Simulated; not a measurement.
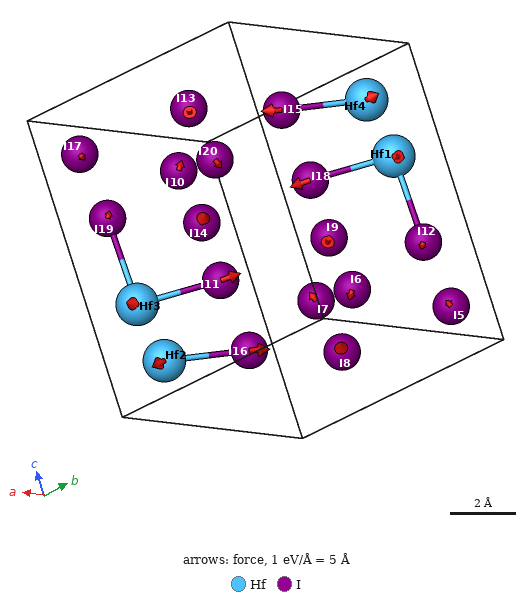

Starting geometry of solid HfI$_{4}$ (set up in C2/c) with the computed forces as red arrows. The picture is a ball-and-stick view of the cell of the calculation, seen from a free direction.

The calculation used DFT, PBE, plane-wave PAW, default files, scalar-relativistic. Set-up: plane-wave cutoff 420 eV; k-point mesh 4 × 4 × 3; occupations fermi dirac; smearing width 0.01 eV; no spin polarisation; atoms relaxed in a fixed cell; force threshold 0.02 eV/Å; at most 60 steps.

Question: Is this structure relaxed? If not, where do the atoms go?

Answer: It isn't relaxed: the largest force vector, on I atoms, is 0.14 eV/Å. The final displacements follow the starting forces only in part (cosine between the two patterns 0.53). After 2 accepted moves (3 points after the start) the energy has fallen by 0.6 meV per atom. The largest force component goes from 0.13 to 0.0091 eV/Å. 1 step only repeated the SCF at the same geometry. The largest moves, 0.031 Å, are those of I6, I7, I10 and I20. I7 goes along [3 −2 1]. Largest moves by element: I 0.031 Å, Hf 0.008 Å. The lattice vectors keep their values. Some distances before and after: Hf1–I14 2.695 → 2.708 Å, Hf1–I10 2.866 → 2.873 Å. The space group stays C2/c (No. 15). The run took 8.7 min on 4 threads of Arm Neoverse N1, with other jobs on the host, peak memory 5.2 GiB.
